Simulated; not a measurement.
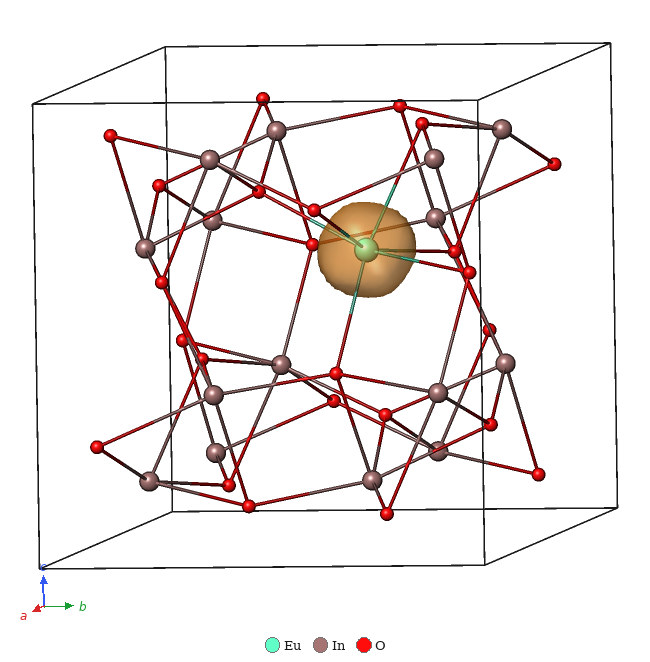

Figure. EuIn15O24 (cell with a defect). Isosurface of the spin density at +0.3 e/Å³ (orange), seen slightly off an axis. Sticks mark near contacts.

Hubbard U of 6 eV on Eu f only; spin-polarised.

The calculation used an electronic-structure code, DFT PBE+U, scalar-relativistic, plane waves, PAW.

In a PAW calculation such maps are meaningful between the atoms, not at the nuclei.

```
Eu In O
1.0
    -5.57523   -3.21886    4.91903
     5.57523   -3.21886    4.91903
     0.00000    6.43773    4.91903
Eu In O
1 15 24
Direct
  0.63607 0.63607 0.63607
  0.14222 0.14284 0.64216
  0.14284 0.64216 0.14222
  0.64216 0.14222 0.14284
  0.85767 0.85767 0.85767
  0.35504 0.35360 0.85961
  0.35360 0.85961 0.35504
  0.85961 0.35504 0.35360
  0.35664 0.35664 0.35664
  0.85975 0.85924 0.35430
  0.85924 0.35430 0.85975
  0.35430 0.85975 0.85924
  0.14273 0.14273 0.14273
  0.64411 0.64360 0.14158
  0.64360 0.14158 0.64411
  0.14158 0.64411 0.64360
  0.60201 0.25261 0.39999
  0.10061 0.74897 0.39706
  0.10302 0.24851 0.89852
  0.59987 0.75456 0.90215
  0.25261 0.39999 0.60201
  0.75456 0.90215 0.59987
  0.74897 0.39706 0.10061
  0.24851 0.89852 0.10302
  0.39999 0.60201 0.25261
  0.89852 0.10302 0.24851
  0.90215 0.59987 0.75456
  0.39706 0.10061 0.74897
  0.38566 0.75876 0.60055
  0.89916 0.25416 0.60154
  0.90026 0.75230 0.09987
  0.39781 0.24744 0.10345
  0.60055 0.38566 0.75876
  0.09987 0.90026 0.75230
  0.10345 0.39781 0.24744
  0.60154 0.89916 0.25416
  0.75876 0.60055 0.38566
  0.24744 0.10345 0.39781
  0.25416 0.60154 0.89916
  0.75230 0.09987 0.90026
```

Where is the spin, and how is it ordered?

Answer. The spin density sits on Eu: +5.8 μB in one cell of 40 atoms: a single local moment. The cell of the calculation (40 atoms) carries 6.0 μB of net spin moment.

Run time: the PBE+U relaxation behind this (40 atoms in its input) took 1.8 min of wall time on 8 threads of Arm Neoverse V1, with a peak memory of 2.6 GiB. The command was `dft run input.yaml --threads 8 --pin off --max-ram 16384MiB --backend cpu --events-out ev --progress --plain --runs-dir out`. The host was shared, so the time is rough. The program was a development build.
